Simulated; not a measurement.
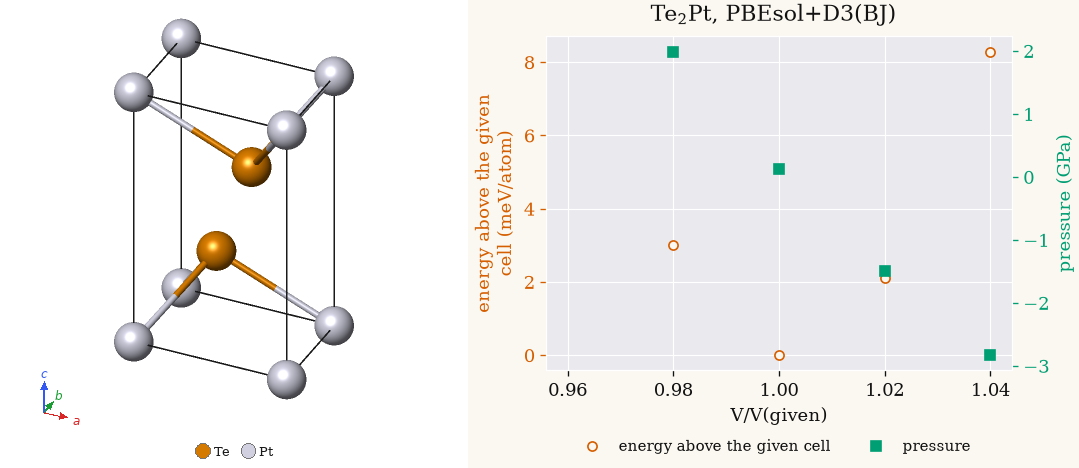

The figure shows the energy above the given cell and pressure against V/V(given) for Te₂Pt, space group P-3m1 (No. 164). The conventional cell is drawn beside the plot.

Cell as given: a = 4.008 Å, b = 4.008 Å, c = 4.950 Å, α = 90.00°, β = 90.00°, γ = 120.00°; 3 atoms.

Calculation: plane-wave density functional theory, PAW datasets, Gaussian smearing 0.05 eV: equation of state, the given zero-pressure cell scaled in volume with shape and atoms relaxed (as far as symmetry leaves them free). Level: PBEsol with D3(BJ), no spin polarisation. The state reached is without moments.

```json
{"setting": "exact exchange fraction", "value": "0"}
{"setting": "fraction rule", "value": "fixed"}
{"setting": "exchange screening", "value": "0 1/Å"}
{"setting": "wave cutoff", "value": "420 eV"}
{"setting": "k mesh", "value": "8×8×6"}
```

V(given) is 22.96 Å³/atom.

The point at V/V(given) 0.96 is left out of the plot. What does the calculation give there?

| V/V(given) | energy above the given cell (meV/atom) | pressure (GPa) |
| --- | --- | --- |
| 0.96 | 11.56 | 4.04 |

Keep in mind: no spin-orbit coupling, which matters for these elements.

Timing: 5 of the runs behind this (inputs of 3 atoms) took 5.2 to 6.7 s of wall time each (median 6.6 s), on 4 threads of Arm Neoverse V2. Launch command: `dft run input.yaml --threads 4 --pin off --max-ram 8192MiB --backend cpu --events-out ev --progress --plain --runs-dir out`. The hosts were shared with other jobs. The program was a development build.
